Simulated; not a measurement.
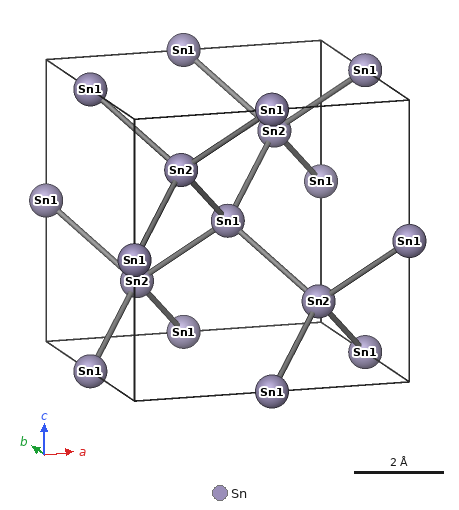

This is a symmetric starting cell of Sn. A ball-and-stick model of the conventional cell (4 times the calculation's cell), seen slightly off an axis. Lengths and directions refer to the drawn axes.

Theory: DFT PBE, scalar-relativistic, plane waves, PAW. Settings: plane-wave cutoff 420 eV; k-point mesh 12 × 12 × 12; occupations gaussian; smearing width 0.1 eV; no spin polarisation.

Change: All lengths are scaled by +1.8 % (volume +5.6 %), the atoms keeping their fractional coordinates. No relaxation follows. The starting cell wasn't computed here and needn't be at equilibrium, so the pressure needn't be due to the change alone.

Input file:
```yaml
crystal:
  lattice:
    - [0.0, 3.304864656, 3.304864656]
    - [3.304864656, 0.0, 3.304864656]
    - [3.304864656, 3.304864656, 0.0]
  atoms:
    - { symbol: Sn, position: [0.5, 0.5, 0.5] }
    - { symbol: Sn, position: [0.75, 0.75, 0.75] }
basis:
  ecutwfc: 420
kpoints:
  mp_grid: { grid: [12, 12, 12] }
hamiltonian:
  xc: pbe
scf:
  occupations: { method: gaussian, width: 0.1 }
output:
  forces: true
  stress: true
  eigenvalues: true
  populations: true
  write_density: true
  write_potential: true
  elf: true
  volumetric_format: npy
```

Launched with:
```bash
dft run input.yaml --threads 1 --pin off --max-ram 1331MiB --backend cpu --events-out ev --progress --plain --runs-dir out
```

### What is the effect?

The pressure is 0.8 GPa (not all of it need come from the change, since the unchanged cell can be under pressure at this level too). All forces vanish by symmetry. Some distances before and after: Sn–Sn 2.811 → 2.862 Å. The space group stays Fd-3m (No. 227).

The changed structure in the same view:

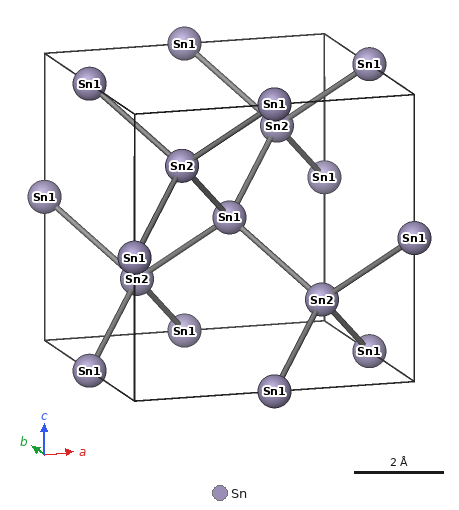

The PBE single point behind this (2 atoms in its input) took 21 s on one thread (processor not recorded). The program was a development build.
